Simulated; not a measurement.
**HfN: 8 runs along one coordinate**

System: HfN (Fmmm, 2 atoms in the cell).
Method: DFT PBE, scalar-relativistic, plane waves, PAW, no spin polarisation.

The 8 runs differ only in the geometry, by a strain of the cell at fixed fractional positions. Against run 4, the strain is εxx = −0.99 η and εyy = η. The structure derives from an entry of the Crystallography Open Database.

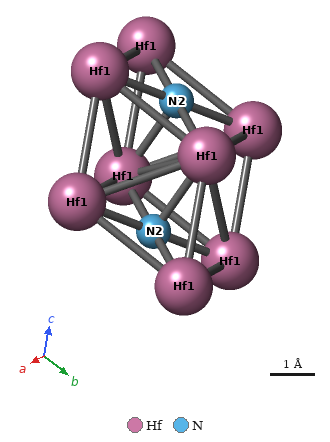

Figure 1. The structure of run 4 (ball-and-stick view of the reduced cell, seen slightly off an axis; atoms are numbered from 1 in the order of the input).

## Input of run 4
```yaml
crystal:
  lattice:
    - [0.0, 2.2420575, 2.259]
    - [2.2759425, 0.0, 2.259]
    - [2.2759425, 2.2420575, 0.0]
  atoms:
    - { symbol: Hf, position: [0.0, 0.0, 0.0] }
    - { symbol: "N", position: [0.5, 0.5, 0.5] }
basis:
  ecutwfc: 420
kpoints:
  mp_grid: { grid: [18, 18, 18] }
hamiltonian:
  xc: pbe
scf:
  occupations: { method: gaussian, width: 0.1 }
output:
  forces: true
  stress: true
  eigenvalues: true
```

Command:
```bash
dft run input.yaml --threads 1 --pin off --max-ram 2560MiB --backend cpu --events-out ev --progress --plain --runs-dir out
```

Lattice vectors (Å) and fractional positions of run 4:
```
   0.000000    2.242058    2.259000
   2.275943    0.000000    2.259000
   2.275943    2.242058    0.000000
Hf  0.000000  0.000000  0.000000
N   0.500000  0.500000  0.500000
```

Run 5 differs from it as follows:
```diff
-    - [0.0, 2.2420575, 2.259]
-    - [2.2759425, 0.0, 2.259]
-    - [2.2759425, 2.2420575, 0.0]
+    - [0.0, 2.247705, 2.259]
+    - [2.270295, 0.0, 2.259]
+    - [2.270295, 2.247705, 0.0]
```

## Results, with one run withheld

```tsv
run	strain parameter η (%)	free energy per atom, from the lowest run given (meV)	pressure (GPa)
1	−1.0076	10.72	6.09
2	−0.7557	7.79	5.91
3	−0.5038	5.33	5.76
4	0.0000	1.78	5.54
5	0.2519	?	?
6	0.5038	0.00	5.43
7	1.7632	3.33	5.64
8	2.7708	14.13	6.29
```

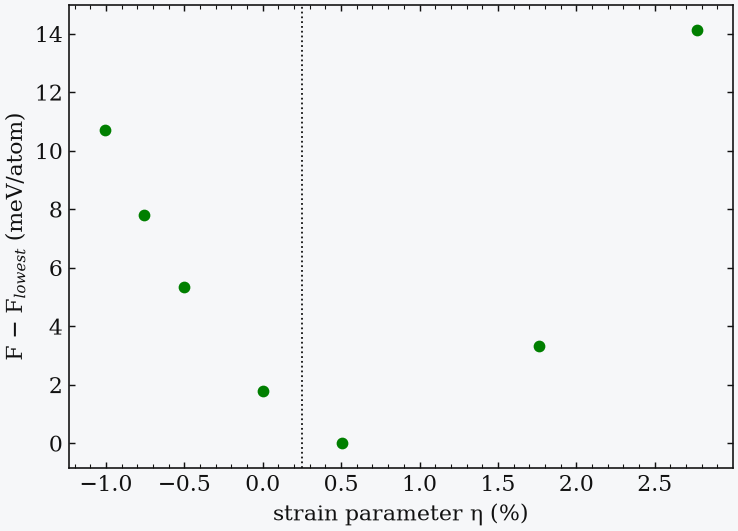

Figure 2. Free energy per atom of the runs given; the dotted line marks run 5.

Fit the runs given and predict run 5.

A cubic polynomial in the coordinate, fitted to the 7 runs given, misses them by at most 0.02 meV per atom. With x = η − 0.3958, it reads F = 0.21671 − 2.5422 x + 3.5214 x² + 0.0063585 x³ (meV per atom). At run 5 it gives 0.66 meV per atom, and the run itself gives 0.67. The fit has its minimum at η = 0.7564 %.

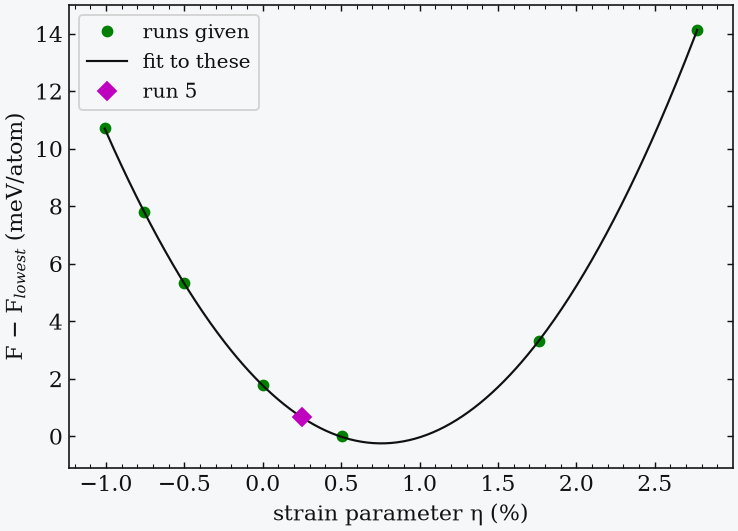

Figure 3. The fit and the withheld run.

## Output, shortened to warnings, some set-up lines, iterations and results (run 5)
```
Basis set: ecut = 420 eV, 459 PW (Γ), exchange–correlation on 48×48×48 points (8 copies of the dense FFT grid, shifted against one another)
Symmetry: 8 space group operations
k-points: 865 of 5832
Initial density: superposition of atomic densities (neutral atoms: chi_scale 0, normalization atom), corrected by the library's trained network
[...]
SCF iter   1: F=—  HF=-16108.681815 eV  |F-HF|=—  |Δ(HF+E_count)|=         —  Δρ=5.50e-3  dr2=8.54e-3  ethr=1.77e-3  ⟨swp⟩=4.8  Hψ=72192  notcnv=0
SCF iter   2: F=—  HF=-16108.679642 eV  |F-HF|=—  |Δ(HF+E_count)|=   2.17e-3  Δρ=1.41e-3  dr2=4.36e-4  ethr=2.75e-5  ⟨swp⟩=1.7  Hψ=26132  notcnv=0
SCF iter   3: F=—  HF=-16108.679490 eV  |F-HF|=—  |Δ(HF+E_count)|=   1.52e-4  Δρ=7.50e-4  dr2=8.66e-5  ethr=1.41e-6  ⟨swp⟩=2.0  Hψ=25381  notcnv=0
SCF iter   4: F=—  HF=-16108.679466 eV  |F-HF|=—  |Δ(HF+E_count)|=   2.35e-5  Δρ=3.74e-4  dr2=1.33e-5  ethr=2.79e-7  ⟨swp⟩=2.0  Hψ=30447  notcnv=0
SCF iter   5: F=—  HF=-16108.679457 eV  |F-HF|=—  |Δ(HF+E_count)|=   8.93e-6  Δρ=7.11e-5  dr2=4.86e-7  ethr=4.30e-8  ⟨swp⟩=3.0  Hψ=35757  notcnv=0
SCF iter   6: F=-16108.679457 eV  HF=-16108.679457 eV  |F-HF|=1.34e-8  |Δ(HF+E_count)|=   1.28e-7  Δρ=7.25e-6  dr2=5.45e-9  ethr=3.23e-10  ⟨swp⟩=6.8  Hψ=85930  notcnv=0
SCF 1 converged in 6 iterations: F = -16108.679457 eV  dr2 = 5.45e-9
SCF converged after 6 iterations
Free energy (F): -16108.679457 eV
Harris-Foulkes:  -16108.679457 eV  (|F-HF|=1.34e-8)
Internal energy: -16108.676236 eV  (E = F + TS)
E sigma→0 (E₀):  -16108.677846 eV
Entropy (-TS):   -0.003222 eV (-1.611 meV/atom)
Fermi energy:    23.896405 eV
--- Per-component energies (eV) ---
  E_band       = 182.286835
  E_kinetic    = 557.332127
  E_local      = -4719.537464  (includes V_loc(G=0)·N_el)
  E_nonlocal   = -1198.391482
  E_hartree    = 2241.854402
  E_xc         = -361.849490
  E_vxc        = -345.122864  (∫ρ·V_xc dr)
  E_paw        = -7054.822076  (= ΣΔE_a)
  E_vpaw       = 1404.296935  (= ΣTr[D̂ρ^β])
  E_aug_tail   = 0.000096  (compensation charges beyond the density's cutoff)
  E_ewald      = -5573.262347
  E_smearing   = -0.003222  (= −TS)
  E_closure    = 0.000000  (closes the sum)
  Σ components = -16108.679457   (vs F -16108.679457, Δ=0.00e0)
--- Forces (eV/Å), atoms counted from 1 ---
  atom   1  Hf     0.00000000     0.00000000     0.00000000
  atom   2  N      0.00000000     0.00000000     0.00000000
  max |Σ_I F_I| component: 3.16e-30 eV/Å
--- Stress (GPa, compression-positive) ---
        3.046067       0.000000       0.000000
        0.000000       7.932292       0.000000
        0.000000       0.000000       5.448148
  P = ⅓ Tr σ = 5.4755 GPa (54.755 kbar)
```

Notes: Spin–orbit coupling is left out, which matters for Hf. The cell holds an odd number of electrons but the run has no spin polarisation.

Time and hardware: 8 timed runs behind this (PBE single point; inputs of 2 atoms) took 27 to 33 s of wall time each (median 31 s), on one thread of AMD EPYC (Zen 3). The hosts were shared, so the times are rough. The program was a development build.
